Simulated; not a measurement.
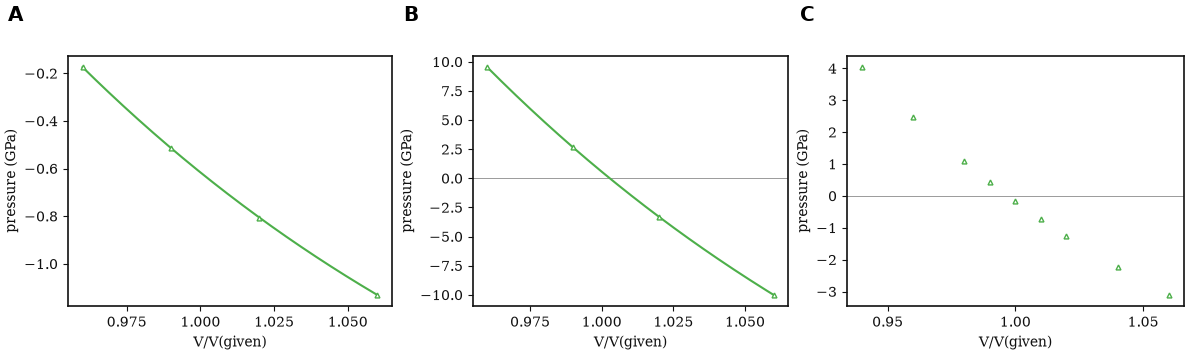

Each panel shows the pressure against V/V(given) for one of these solids: AlN, P6_3mc (No. 186), 10.4 Å³/atom; InSe, C2/m (No. 12), 26.1 Å³/atom; RbH, Fm-3m (No. 225), 27.5 Å³/atom.

How it was computed, with an electronic-structure code: periodic Kohn-Sham DFT of a crystal at fixed atoms, scaled to the stated factor times the given cell; pressure positive in compression. Level: PBEsol.

Q: Which panel belongs to which solid?

A: A is RbH (pressure from −1.131 GPa to −0.174 GPa); B is AlN (pressure from −10.0 GPa to 9.5 GPa); C is InSe (pressure from −3.107 GPa to 4.039 GPa).

For AlN, limits of the calculation: PAW files made with PBE; shape and atomic fractions are frozen while scaling, which makes layered, chain and framework solids too stiff.

For InSe, limits of the calculation: PAW files made with PBE; field gradient without spin-orbit coupling on heavy atoms; shape and atomic fractions are frozen while scaling, which makes layered, chain and framework solids too stiff.

For RbH, limits of the calculation: PAW files made with PBE; the volumes run don't bracket the minimum of the energy, so any equilibrium value is extrapolated.

Time and hardware: 17 timed runs behind this (inputs of 2 to 4 atoms) took 1.6 to 64 s of wall time each (median 16 s), on one thread of various Arm Neoverse and Intel Xeon processors. Launch command of the longest: `dft run input.yaml --threads 1 --pin off --max-ram 6144MiB --backend cpu --events-out ev --progress --plain --runs-dir out`. The hosts were shared, and the program was a development build.
